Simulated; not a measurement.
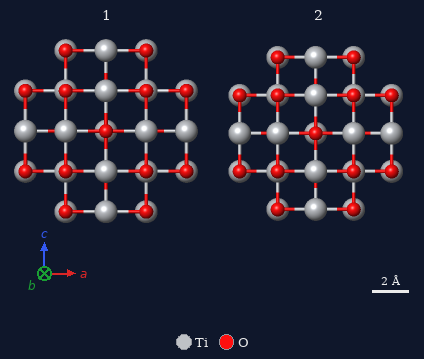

Two geometries of crystalline TiO (a generated structure, set up in Fm-3m) (coarse preliminary run), drawn at one scale. One is the start of a relaxation, the other its converged end. The picture is a ball-and-stick view of the conventional cell (4 times the calculation's cell), seen along the b axis. Lengths and directions refer to the drawn axes.

Level of theory: DFT PBEsol, scalar-relativistic, plane waves, PAW. Set-up: plane-wave cutoff 420 eV; k-point mesh 8 × 8 × 8; occupations gaussian; smearing width 0.1 eV; collinear spin; cell and atoms relaxed; force threshold 0.05 eV/Å; at most 60 steps.

Which of the two is the end point?

Answer. Structure 2 is the relaxed one. Case: S → O, Zr → Ti on all its sites, cell and atoms relaxed. The atoms keep their places relative to the cell (all moves are under 0.005 Å). The volume changes by −16.0 %, with a = b = c 4.478 → 4.225 Å (−5.6 %). Some distances before and after: Ti–Ti 3.166 → 2.988 Å, O–Ti 2.239 → 2.113 Å. The space group stays Fm-3m (No. 225). After 4 accepted moves (6 points after the start) the energy has fallen by 191 meV per atom. All forces vanish by symmetry, so only the cell relaxes. The pressure goes from −29.01 to −0.01 GPa. The SCF was repeated twice at an unchanged geometry on a basis and grid sized afresh for the cell, which shifted the energy by 3.1 meV per atom at most. The program noted that the starting moments weren't kept.

The PBEsol cell relaxation behind this (2 atoms in its input) needed 14 s of wall time on one thread of Arm Neoverse V1, with a peak memory of 0.29 GiB. Launch command: `dft run input.yaml --threads 1 --pin off --max-ram 2560MiB --backend cpu --events-out ev --progress --plain --runs-dir out`. The host was shared with other jobs. The program was a development build.
